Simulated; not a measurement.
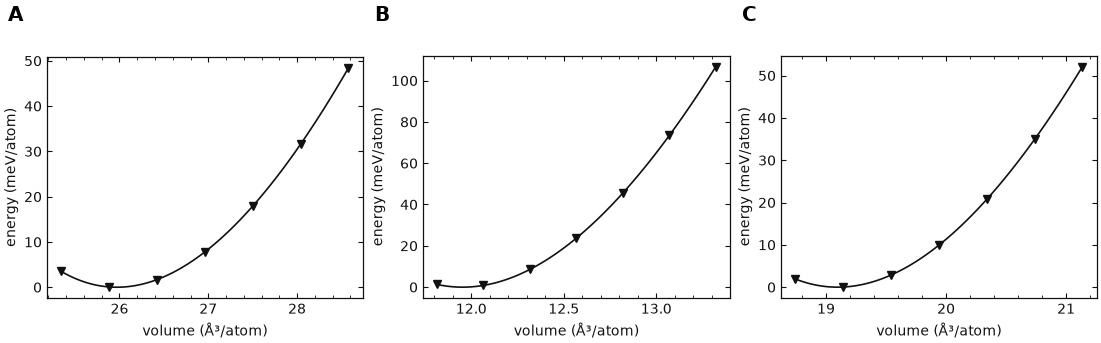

Each panel shows the energy against volume for one of these solids: HfC, Fm-3m (No. 225); PbO, P4/nmm (No. 129); Sb, I4/mmm (No. 139).

Calculation: plane-wave DFT, no spin polarisation; energies at scaled volumes of the given cell, shape and fractions fixed, counted from the fit's minimum, third-order Birch-Murnaghan fit. Level: LDA.

Question: Which panel belongs to which solid?

Answer: A is Sb (energy from 0.06 meV/atom to 48.42 meV/atom, V0 25.97 Å³/atom, B0 70.8 GPa); B is HfC (energy from 1 meV/atom to 107 meV/atom, V0 11.95 Å³/atom, B0 261 GPa); C is PbO (energy from 0.04 meV/atom to 52.13 meV/atom, V0 19.1 Å³/atom, B0 92.3 GPa).

For PbO, limits of the calculation: spin-orbit coupling left out, heavy elements; the atomic fractions, and in a volume scan the shape, are frozen while scaling, which makes layered, chain and framework solids too stiff.

For Sb, limits of the calculation: the atomic fractions, and in a volume scan the shape, are frozen while scaling, which makes layered, chain and framework solids too stiff.

Run times: 3 timed runs behind this (LDA equation of state) took 7.3 to 14 s of wall time each, on 2 threads of Arm Neoverse V1 or Intel Xeon Platinum 8488C (Sapphire Rapids). The hosts were shared, and the program was a development build.
